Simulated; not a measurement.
System: BW.

Space group Cmcm; the calculation finds a residual pressure of about 4 GPa at this fixed cell. Spin-orbit coupling, left out here, splits and shifts the levels of such heavy elements, by tenths of an eV up to several eV. The cell comes from a database of computed structures, not from a measurement.

```yaml
crystal:
  lattice:
    - [3.16181, 0.00000, 0.00000]
    - [0.00000, 8.48223, 0.00000]
    - [0.00000, 0.00000, 3.09513]
  atoms:
    - { symbol: B, position: [0.50000, 0.93898, 0.75000] }
    - { symbol: B, position: [0.00000, 0.43898, 0.75000] }
    - { symbol: B, position: [0.00000, 0.56102, 0.25000] }
    - { symbol: B, position: [0.50000, 0.06102, 0.25000] }
    - { symbol: W, position: [0.50000, 0.64461, 0.75000] }
    - { symbol: W, position: [0.00000, 0.14461, 0.75000] }
    - { symbol: W, position: [0.00000, 0.85539, 0.25000] }
    - { symbol: W, position: [0.50000, 0.35539, 0.25000] }
```

These are results of an electronic-structure code, DFT PBE, scalar-relativistic, plane waves, PAW, not measurements.

Question: What makes up the frontier states of this crystal?

Answer: The calculation finds no gap at the Fermi level. The states at the Fermi level: W 5d (85 %) and B 2p (15 %) by Löwdin projection on a minimal orbital set; in space W about 80 % and B about 20 %.

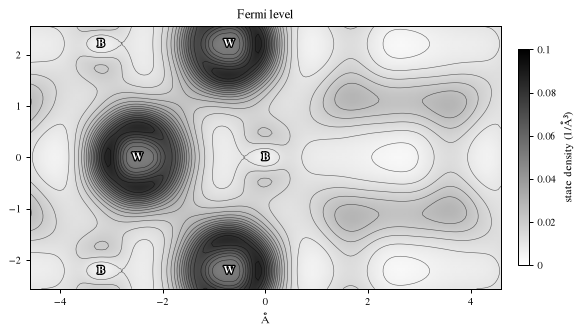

Computed densities of these states (window −0.25 to +0.25 eV about the Fermi level) on the (101) plane of the conventional cell.

In a PAW calculation such maps are meaningful between the atoms, not at the nuclei.

Timing: of two timed runs behind this (inputs of 4 atoms), the shorter took 23 s of wall time and the longer 1.7 min, on one thread of Arm Neoverse N1. Launch command: `dft run input.yaml --threads 1 --pin off --max-ram 2560MiB --backend cpu --events-out ev --progress --plain --runs-dir out`. The hosts were shared, so the times are rough. The program was a development build.
